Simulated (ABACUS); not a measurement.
## Geometry relaxation of PbTe (part 3 of 3)

The same run, continued: PbTe (Pm-3m, 2 atoms in the cell); Kohn-Sham DFT of a periodic cell, r2SCAN, SG15 ONCV 1.2 PBE, no spin polarisation (ABACUS 3.10.1); cutoff 1360.57 eV, 5×5×5 k-mesh, fermi-dirac of 0.05 eV. The structure derives from a Materials Project entry.

Geometry of the input (Å; fractional positions):
```
4.0023  0.0000  0.0000
0.0000  4.0023  0.0000
0.0000  0.0000  4.0023
Pb 0.0000  0.0000  0.0000
Te 0.5000  0.5000  0.5000
```

### Output, continued
```
----------------------------------------------------------------
 TOTAL-STRESS (KBAR)
----------------------------------------------------------------
         2.4879491992         0.0000000000         0.0000000000
         0.0000000000         2.4879491992        -0.0000000000
         0.0000000000        -0.0000000000         2.4879491992
----------------------------------------------------------------
 TOTAL-PRESSURE: 2.487949 KBAR

 Largest gradient in force is 0.000000 eV/A.
 Threshold is 0.010000 eV/A.

 Largest gradient in stress is 2.487949 kbar.
 Threshold is 0.500000 kbar.

 Relaxation is not converged yet!
DIRECT COORDINATES
    atom                   x                   y                   z     mag                  vx                  vy                  vz
taud_Pb1            0.0000000000        0.0000000000        0.0000000000  0.0000        0.0000000000        0.0000000000        0.0000000000
taud_Te1            0.5000000000        0.5000000000        0.5000000000  0.0000        0.0000000000        0.0000000000        0.0000000000

                          Volume (Bohr^3) = 425.687860
                             Volume (A^3) = 63.080357

 Lattice vectors: (Cartesian coordinate: in unit of a_0)
            +3.980750           +0.000000           +0.000000
            +0.000000           +3.980750           -0.000000
            +0.000000           -0.000000           +3.980750
 Reciprocal vectors: (Cartesian coordinate: in unit of 2 pi/a_0)
            +0.251209           -0.000000           -0.000000
            -0.000000           +0.251209           +0.000000
            -0.000000           +0.000000           +0.251209

 -------------------------------------------
 STEP OF RELAXATION : 3
 -------------------------------------------

[... set-up of the moved cell ...]

 LCAO ALGORITHM --------------- ION=   3  ELEC=   1--------------------------------

 Density error is 0.001938011228
----------------------------------------------------------
     Energy           Rydberg                 eV
----------------------------------------------------------
 E_KohnSham     -286.2006948898      -3893.9602220601
 E_Harris       -286.1974642055      -3893.9162663454
 E_Fermi        0.7842829927         10.6707175455
----------------------------------------------------------

[... 5 further cycles ...]
 LCAO ALGORITHM --------------- ION=   3  ELEC=   7--------------------------------

 Density error is 0.000000022831
----------------------------------------------------------
     Energy           Rydberg                 eV
----------------------------------------------------------
 E_KohnSham     -286.2007830352      -3893.9614213407
 E_KS(sigma->0) -286.2003791420      -3893.9559260920
 E_Harris       -286.2007847018      -3893.9614440157
 E_band         -19.0223723438       -258.8126533527
 E_one_elec     -97.6477969852       -1328.5664361465
 E_Hartree      60.7322301610        826.3043824370
 E_xc           -31.0431477546       -422.3636933186
 E_Ewald        -218.2412606700      -2969.3246838152
 E_entropy(-TS) -0.0008077864        -0.0109904974
 E_descf        0.0000000000         0.0000000000
 E_exx          0.0000000000         0.0000000000
 E_Fermi        0.7839216285         10.6658009332
----------------------------------------------------------

 charge density convergence is achieved
 final etot is -3893.96142134069 eV
 EFERMI = 10.66580093324 eV

 STATE ENERGY(eV) AND OCCUPATIONS    NSPIN == 1
 1/10 kpoint (Cartesian) = 0.00000 0.00000 0.00000 (1783 pws)
       1     -25.039435       0.016000
       2     -25.039435       0.016000
       3     -25.039435       0.016000
       4     -25.039336       0.016000
       5     -25.039336       0.016000
       6      -6.356698       0.016000
       7      -6.356698       0.016000
       8      -6.260787       0.016000
       9      -6.260787       0.016000
      10      -6.260787       0.016000
      11      -2.144340       0.016000
      12       3.346032       0.016000
      13       9.050589       0.016000
      14       9.050589       0.016000
      15       9.050589       0.016000
      16      15.574483       0.000000
      17      15.574483       0.000000
      18      16.144587       0.000000
      19      16.144587       0.000000

 2/10 kpoint (Cartesian) = 0.05024 0.00000 0.00000 (1800 pws)
       1     -25.039981       0.096000
       2     -25.039981       0.096000
       3     -25.039316       0.096000
       4     -25.039184       0.096000
       5     -25.038001       0.096000
       6      -6.355309       0.096000
       7      -6.329555       0.096000
       8      -6.271556       0.096000
       9      -6.271556       0.096000
      10      -6.260024       0.096000
      11      -1.815743       0.096000
      12       2.710905       0.096000
      13       8.916351       0.096000
      14       9.420381       0.096000
      15       9.420381       0.096000
      16      14.152064       0.000000
      17      15.199919       0.000000
      18      15.199919       0.000000
      19      15.974771       0.000000

 3/10 kpoint (Cartesian) = 0.10048 0.00000 0.00000 (1797 pws)
       1     -25.040955       0.096000
       2     -25.040955       0.096000
       3     -25.039150       0.096000
       4     -25.038975       0.096000
       5     -25.035349       0.096000
       6      -6.353060       0.096000
       7      -6.288980       0.096000
       8      -6.288980       0.096000
       9      -6.285854       0.096000
      10      -6.258804       0.096000
      11      -0.980134       0.096000
      12       1.361783       0.096000
      13       9.468901       0.096000
      14      10.293655       0.095944
      15      10.293655       0.095944
      16      11.714489       0.000000
      17      13.532692       0.000000
      18      13.532692       0.000000
      19      17.184351       0.000000

 4/10 kpoint (Cartesian) = 0.05024 0.05024 0.00000 (1824 pws)
       1     -25.040497       0.192000
       2     -25.039866       0.192000
       3     -25.039842       0.192000
       4     -25.038808       0.192000
       5     -25.037075       0.192000
       6      -6.341424       0.192000
       7      -6.314314       0.192000
       8      -6.286348       0.192000
       9      -6.271504       0.192000
      10      -6.268748       0.192000
      11      -1.496691       0.192000
      12       2.446695       0.192000
      13       7.754500       0.192000
      14       9.750267       0.192000
      15      10.245846       0.191957
      16      12.514290       0.000000
      17      14.781856       0.000000
      18      15.513841       0.000000
      19      17.361352       0.000000

 5/10 kpoint (Cartesian) = 0.10048 0.05024 0.00000 (1816 pws)
       1     -25.041469       0.384000
       2     -25.040898       0.384000
       3     -25.039681       0.384000
       4     -25.038505       0.384000
       5     -25.034602       0.384000
       6      -6.335198       0.384000
       7      -6.309809       0.384000
       8      -6.286410       0.384000
       9      -6.273490       0.384000
      10      -6.267819       0.384000
      11      -0.715163       0.384000
      12       1.570854       0.384000
      13       7.717715       0.384000
      14       9.128052       0.384000
      15      10.486126       0.373722
      16      12.589462       0.000000
      17      13.757678       0.000000
      18      14.351576       0.000000
      19      18.449196       0.000000

 6/10 kpoint (Cartesian) = 0.10048 0.10048 0.00000 (1836 pws)
       1     -25.042379       0.192000
       2     -25.040723       0.192000
       3     -25.040574       0.192000
       4     -25.037221       0.192000
       5     -25.032752       0.192000
       6      -6.342520       0.192000
       7      -6.317899       0.192000
       8      -6.282816       0.192000
       9      -6.281622       0.192000
      10      -6.241593       0.192000
      11      -0.166216       0.192000
      12       1.910896       0.192000
      13       6.376740       0.192000
      14       7.081372       0.192000
      15      10.829478       0.007006
      16      13.935429       0.000000
      17      14.154553       0.000000
      18      14.879711       0.000000
      19      18.193216       0.000000

[... levels at 4 further k points ...]

 correction force for each atom along direction 1 is -0.000000
 correction force for each atom along direction 2 is -0.000000
 correction force for each atom along direction 3 is 0.000000
------------------------------------------------------------------------------------------
 TOTAL-FORCE (eV/Angstrom)
------------------------------------------------------------------------------------------
                       Pb1         0.0000000000         0.0000000000         0.0000000000
                       Te1         0.0000000000         0.0000000000         0.0000000000
------------------------------------------------------------------------------------------

----------------------------------------------------------------
 TOTAL-STRESS (KBAR)
----------------------------------------------------------------
         0.0636904267        -0.0000000000         0.0000000000
        -0.0000000000         0.0636904267         0.0000000000
         0.0000000000         0.0000000000         0.0636904267
----------------------------------------------------------------
 TOTAL-PRESSURE: 0.063690 KBAR

 Largest gradient in force is 0.000000 eV/A.
 Threshold is 0.010000 eV/A.

 Largest gradient in stress is 0.063690 kbar.
 Threshold is 0.500000 kbar.

 Relaxation is converged!

 --------------------------------------------
 !FINAL_ETOT_IS -3893.9614213406935050 eV
 --------------------------------------------
```

### File mulliken.txt
```
 2
CALCULATE THE MULLIkEN ANALYSIS FOR EACH ATOM
 Total charge:	30
Decomposed Mulliken populations
0                             Zeta of Pb              Spin 1
s                                      0              1.9156
s                                      1              0.0374
SUM OVER M+Zeta                                       1.9531

pz                                     0              0.2975
px                                     0              0.6740
py                                     0              0.5305
SUM OVER M                                            1.5020
pz                                     1             -0.0100
px                                     1             -0.0472
py                                     1             -0.0236
SUM OVER M                                           -0.0807
SUM OVER M+Zeta                                       1.4212

dz^2                                   0              2.0017
dxz                                    0              2.0022
dyz                                    0              2.0008
dx^2-y^2                               0              2.0022
dxy                                    0              2.0035
SUM OVER M                                           10.0105
dz^2                                   1              0.0170
dxz                                    1              0.0463
dyz                                    1              0.0202
dx^2-y^2                               1              0.0195
dxy                                    1              0.0730
SUM OVER M                                            0.1760
SUM OVER M+Zeta                                      10.1865

SUM OVER M+Zeta+L                                    13.5608

Total Charge on atom:                 Pb             13.5608


1                             Zeta of Te              Spin 1
s                                      0              1.9187
s                                      1              0.0310
SUM OVER M+Zeta                                       1.9497

pz                                     0              1.4280
px                                     0              1.5010
py                                     0              1.4259
SUM OVER M                                            4.3549
pz                                     1             -0.0028
px                                     1             -0.0159
py                                     1              0.0022
SUM OVER M                                           -0.0165
SUM OVER M+Zeta                                       4.3384

dz^2                                   0              2.0008
dxz                                    0              2.0025
dyz                                    0              2.0012
dx^2-y^2                               0              2.0007
dxy                                    0              2.0033
SUM OVER M                                           10.0085
dz^2                                   1              0.0236
dxz                                    1              0.0237
dyz                                    1              0.0181
dx^2-y^2                               1              0.0239
dxy                                    1              0.0532
SUM OVER M                                            0.1426
SUM OVER M+Zeta                                      10.1511

SUM OVER M+Zeta+L                                    16.4392

Total Charge on atom:                 Te             16.4392
```

### Trajectory as extended XYZ (Å, eV, eV/Å), 3 frames, from step=0 to step=2
```
2
Lattice="4.0023 0.0000 0.0000 0.0000 4.0023 0.0000 0.0000 0.0000 4.0023" Properties=species:S:1:pos:R:3:forces:R:3 step=0 energy=-3893.95913 pressure_GPa=-0.71
Pb    0.0000    0.0000    0.0000    0.0000   0.0000   0.0000
Te    2.0011    2.0011    2.0011    0.0000   0.0000   0.0000
2
Lattice="3.9738 0.0000 0.0000 0.0000 3.9738 -0.0000 0.0000 -0.0000 3.9738" Properties=species:S:1:pos:R:3:forces:R:3 step=1 energy=-3893.96121 pressure_GPa=0.25
Pb    0.0000    0.0000    0.0000    0.0000   0.0000   0.0000
Te    1.9869    1.9869    1.9869    0.0000   0.0000   0.0000
2
Lattice="3.9808 0.0000 0.0000 0.0000 3.9808 -0.0000 0.0000 -0.0000 3.9808" Properties=species:S:1:pos:R:3:forces:R:3 step=2 energy=-3893.96142 pressure_GPa=0.01
Pb    0.0000    0.0000    0.0000    0.0000   0.0000   0.0000
Te    1.9904    1.9904    1.9904    0.0000   0.0000   0.0000
```

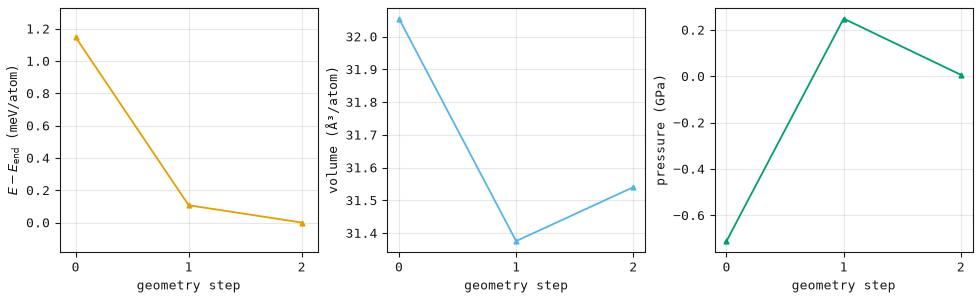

Figure 1. Progress of the relaxation, step by step (steps are counted from 0).

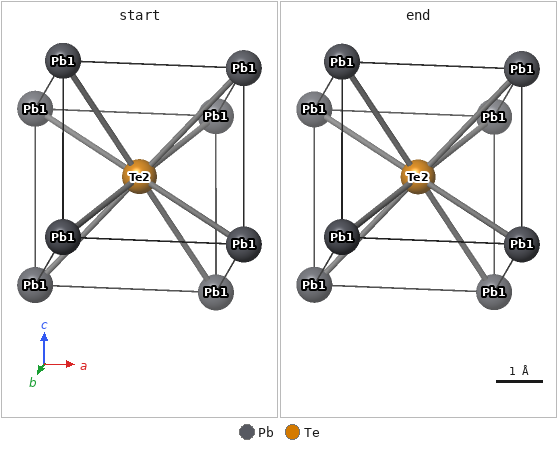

Figure 2. Before (left) and after (right) the relaxation, at one scale (ball-and-stick view of the cell of the calculation, seen at an oblique angle). The atoms keep their places relative to the cell (all moves are under 0.005 Å). Cell: a = b = c 4.002 → 3.981 Å (−0.5 %). Volume −1.6 %. Among the contacts that change: Pb1–Te2 3.466 → 3.447 Å. The space group stays Pm-3m (No. 221). After 2 geometry steps the energy has fallen by 1.1 meV per atom. All forces vanish by symmetry, so only the cell relaxes. The pressure goes from −0.71 to 0.01 GPa. (Atoms are counted from 1 in the order of the input.)

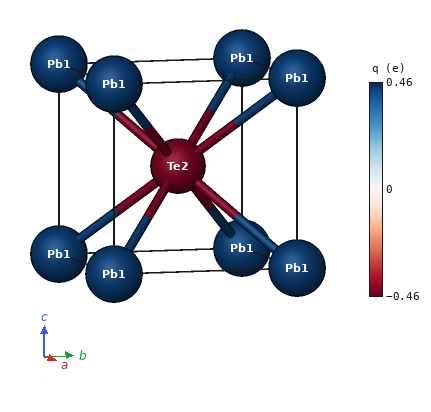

Figure 3. Mulliken charges, as the colour of each atom (ball-and-stick view of the cell of the calculation, seen slightly off an axis; atoms are numbered from 1 in the order of the input). By element: Pb +0.44 and Te −0.44 e.

### Key numbers

```tsv
quantity	value
outcome	converged
space group (tolerance 0.01 Å)	Pm-3m (221)
electrons treated	30
free energy	−3893.9614 eV
Fermi energy	10.666 eV
pressure	0.01 GPa
final volume	63.08 Å³
largest force (length of the vector) at the end	under 0.001 eV/Å
final cell	a = 3.981 Å, b = 3.981 Å, c = 3.981 Å, α = 90.00°, β = 90.00°, γ = 90.00°
```

### Notes

Points of doubt noted for this run: home made orbitals. Spin–orbit coupling is left out, which matters for Pb.

Hardware used: 4 MPI ranks of Intel Xeon Platinum 8488C (Sapphire Rapids). The host was shared with other jobs.
